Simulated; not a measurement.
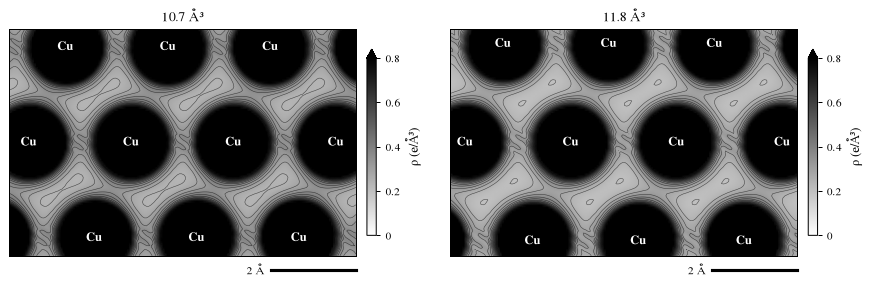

Cu. The valence electron density of cells scaled evenly to different volumes (given per atom above each panel), on the (101̄) plane of each (indices in the axes of the cell below), at one length scale and on one colour scale.

A structure from a database of computed crystals, not necessarily the ambient phase; computed without spin polarisation; PAW files of the earlier set (soft_1).

The calculation used an electronic-structure code, DFT LDA, scalar-relativistic, plane waves, PAW.

In a PAW calculation such maps are meaningful between the atoms, not at the nuclei.

The largest cell:

```cif
data_structure
_symmetry_space_group_name_H-M 'P 1'
_symmetry_Int_Tables_number 1
_cell_length_a 2.4863
_cell_length_b 2.4863
_cell_length_c 2.4863
_cell_angle_alpha 111.080
_cell_angle_beta 111.080
_cell_angle_gamma 106.300
_cell_volume 11.80
loop_
_atom_site_label
_atom_site_type_symbol
_atom_site_fract_x
_atom_site_fract_y
_atom_site_fract_z
_atom_site_occupancy
Cu1 Cu 0.00000 0.00000 0.00000 1
```

| volume (Å³/atom) | Cu–Cu contact in the plane (Å) | ρ at its midpoint (e/Å³) | pressure (GPa) | 
| --- | --- | --- | --- |
| 10.71 | 2.407 | 0.341 | 3.9 | 
| 11.15 | 2.439 | ? | ? | 
| 11.80 | 2.486 | 0.290 | −11.8 | 

> What values belong in the row with question marks?

Over the known rows ln ρ falls by 2.05 per Å of Cu–Cu distance (the line through the two), which gives 0.319 e/Å³ at 2.439 Å; the calculation gives 0.319 e/Å³. For the pressure, a straight line in volume between the neighbouring rows gives −2.4 GPa; the calculation gives −3.6, lower because pressure rises ever faster on compression.

Timing: 3 timed runs behind this (LDA single point) took 5.9 to 6.2 s of wall time each, on one thread of AMD EPYC 9R45 (Zen 5). Launch command: `dft run input.yaml --threads 1 --pin off --max-ram 2048MiB --backend cpu --events-out ev --progress --plain --runs-dir out`. The hosts were shared, and the program was a development build.
